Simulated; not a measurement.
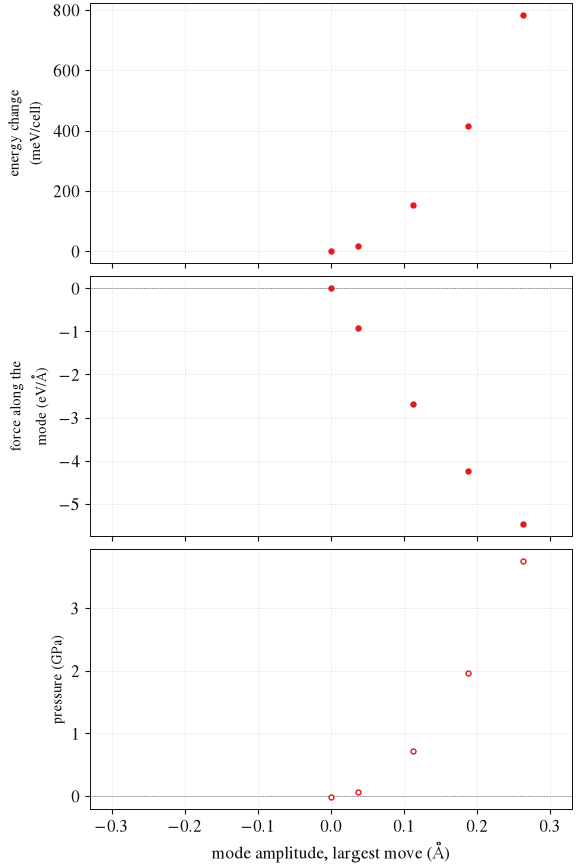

Plotted: energy change, force along the mode and pressure against mode amplitude for InSb, space group F-43m (No. 216).

The given structure:
```yaml
crystal:
  lattice:
    - [0.00000, 3.25993, 3.25993]
    - [3.25993, 0.00000, 3.25993]
    - [3.25993, 3.25993, 0.00000]
  atoms:
    - { symbol: In, position: [0.00000, 0.00000, 0.00000] }
    - { symbol: Sb, position: [0.75000, 0.75000, 0.75000] }
```

Displacement pattern for amplitude 1 (x, y, z for each atom, in the order of the cell):
```csv
atom,x,y,z
In1,0.00,1.00,0.00
Sb2,0.00,-0.94,0.00
```

How it was computed, with an electronic-structure code: a normal mode of the cell frozen into a crystal at growing amplitude, by plane-wave density functional theory with PAW datasets, free energies less that of the undisturbed cell, pressure positive in compression; scalar-relativistic. Level: PBEsol, no spin polarisation.

- wave cutoff: 420 eV
- k mesh: 16×16×16
- occupations: Gaussian
- smearing width: 0.15 eV
- k shift: (0, 0, 0) (mesh steps)
- start: relaxed

The points at mode amplitude −0.225, −0.075, 0.15 and 0.3 follow from computed ones by symmetry.

The points at mode amplitude −0.3000 Å, −0.2250 Å, −0.1500 Å, −0.0750 Å, 0.0750 Å, 0.1500 Å, 0.2250 Å and 0.3000 Å are left out of the plot. What values does the calculation give there?

```
mode amplitude, largest move (Å)  energy change (meV/cell)  force along the mode (eV/Å)  pressure (GPa)
                         -0.3000                     996.9                          5.9           4.792
                         -0.2250                     587.8                          4.9           2.801
                         -0.1500                     270.2                          3.5           1.268
                         -0.0750                      69.0                          1.8           0.305
                          0.0750                      69.0                         -1.8           0.305
                          0.1500                     270.2                         -3.5           1.268
                          0.2250                     587.8                         -4.9           2.801
                          0.3000                     996.9                         -5.9           4.792
```

Run times: 9 of the runs behind this (PBEsol single point; inputs of 2 atoms) took 8.9 to 44 s of wall time each (median 35 s), on 2 threads of AMD EPYC 7R43 (Zen 3). Launch command: `dft run input.yaml --threads 2 --pin off --max-ram 5120MiB --backend cpu --events-out ev --progress --plain --runs-dir out`. The hosts were shared, so the times are rough. The program was a development build.
